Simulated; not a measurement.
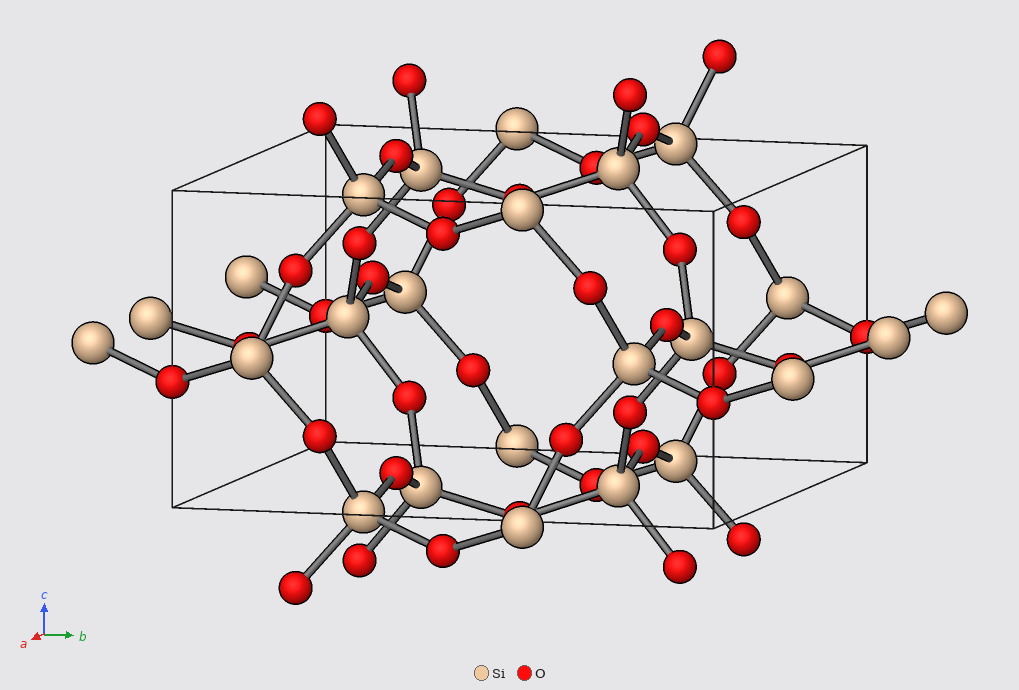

Crystal structure, ball-and-stick style, seen slightly off an axis. One conventional unit cell is framed, with atoms on its boundary repeated. Every bond is drawn to its end, so some atoms lie outside the box.

SiO₂, space group Ama2 (No. 40), a = 8.296 Å, b = 8.790 Å, c = 4.977 Å, α = 90.00°, β = 90.00°, γ = 90.00°. Starting structure: a structure listed in the Materials Project. Earlier steps of the study, as a rule a relaxation of our own, may have changed the cell and positions, so they can lie some per cent off the listed ones. It went into a calculation with the program.

This one geometry was computed with an electronic-structure code (DFT, plane waves, PAW) at four levels of theory: r2SCAN, HSE06, PBE0 and PBE. It was relaxed beforehand with r2SCAN.

Which level gives the highest pressure at this volume, and what does that say about its equilibrium volume?

Answer. Highest: PBE (4.4 GPa), which points to the largest equilibrium volume. Lowest, with the smallest volume: r2SCAN (0.0 GPa), HSE06 (0.0 GPa) and PBE0 (-0.1 GPa). Levels within 0.5 GPa of each other can't be told apart.

How does the band gap change with the level of theory?

Answer. PBE: a gap of 5.79 eV, direct; r2SCAN: a gap of 6.41 eV, direct; HSE06: a gap of 7.56 eV, direct; PBE0: a gap of 8.32 eV, direct.

Collect the results in a table.

Answer.
| level | cutoff (eV) | k-mesh of the run's cell | gap (eV) | pressure (GPa) |
| --- | --- | --- | --- | --- |
| r2SCAN | 500 | 4×6×6 | 6.41 | 0.0 |
| HSE06 | 420 | 2×4×4 | 7.56 | 0.0 |
| PBE0 | 420 | 2×4×4 | 8.32 | -0.1 |
| PBE | 420 | 4×6×6 | 5.79 | 4.4 |

Gaps are taken on the k-mesh, the band path or extra points of each run.

Wall time of the runs with 12 atoms in the input: PBE band structure, 2.6 s; r2SCAN single point, 3 s; HSE06 single point, 28 s; PBE0 single point, 32 s. They ran on one NVIDIA H100 GPU, with 2 threads of AMD EPYC 7R13 (Zen 3). This isn't a like-for-like benchmark. The hosts were shared with other jobs. The program was a development build.
